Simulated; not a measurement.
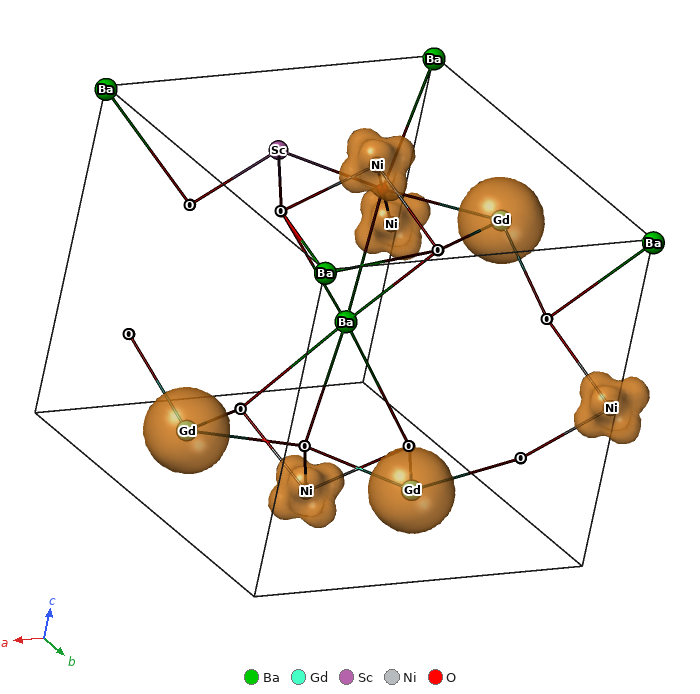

The picture shows: Ba$_{2}$Gd$_{3}$ScNi$_{2}$O$_{10}$. Isosurfaces of the spin density (up minus down) at +0.3 (orange) and −0.3 e/Å³ (purple), seen at an oblique angle. Sticks mark near contacts.

Hubbard U of 6 eV on Gd f and 6.2 eV on Ni d only; spin-polarised.

Method: DFT PBEsol+U, scalar-relativistic, plane waves, PAW.

The density is the valence pseudo-density of a PAW calculation; it isn't the true density close to the nuclei.

> Describe the spin distribution.

The largest spin moments sit on Gd: +6.8 μB (×3) in one cell of 18 atoms, with smaller moments on other sites: Ni (up to +1.63 μB) and O (up to +0.06 μB): parallel moments (a ferromagnetic arrangement) in this solution. The cell of the calculation (18 atoms) carries 25.0 μB of net spin moment. Only one sign reaches the isovalue.

The PBEsol+U cell relaxation behind this (18 atoms in its input) took 1.8 min on 8 threads of AMD EPYC 9R45 (Zen 5), with a peak memory of 2.4 GiB. The host was shared, so the time is rough. The program was a development build.
